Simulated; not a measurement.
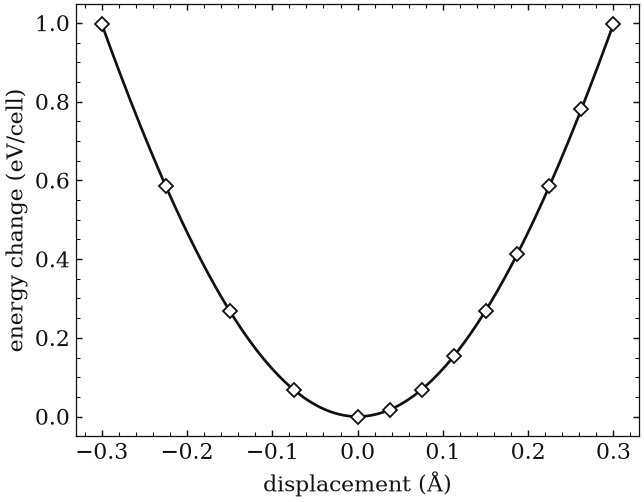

The figure shows the energy change against displacement.

Calculation: all atoms of one element of a crystal moved along a line, all else fixed, by plane-wave density functional theory with PAW datasets, free energies less that of the undisturbed cell, pressure positive in compression; scalar-relativistic. Level: r2SCAN, no spin polarisation.

> For which of these solids was it computed?
A. TiAl, P-6m2 (No. 187), 16.7 Å³/atom, moved element Ti, direction [0.57735, 0.57735, 0.57735]
B. BN, F-43m (No. 216), 5.9 Å³/atom, moved element B, direction [0.0, 0.0, 1.0]
C. TaN, P-6m2 (No. 187), 10.8 Å³/atom, moved element N, direction [0.0, 0.0, -1.0]

B, BN: energy change from 0.0000 eV/cell to 0.9970 eV/cell. The others give: TiAl, energy change from 0.0000 eV/cell to 0.1886 eV/cell; TaN, energy change from 0.0000 eV/cell to 0.3013 eV/cell.

For TiAl, limits of the calculation: reference crystal is not relaxed.

Timing: 23 of the runs behind this (r2SCAN single point; inputs of 2 atoms) took 0.91 to 72 s of wall time each (median 50 s), on 1 to 2 threads of various Intel Xeon processors. The hosts were shared, and the program was a development build.
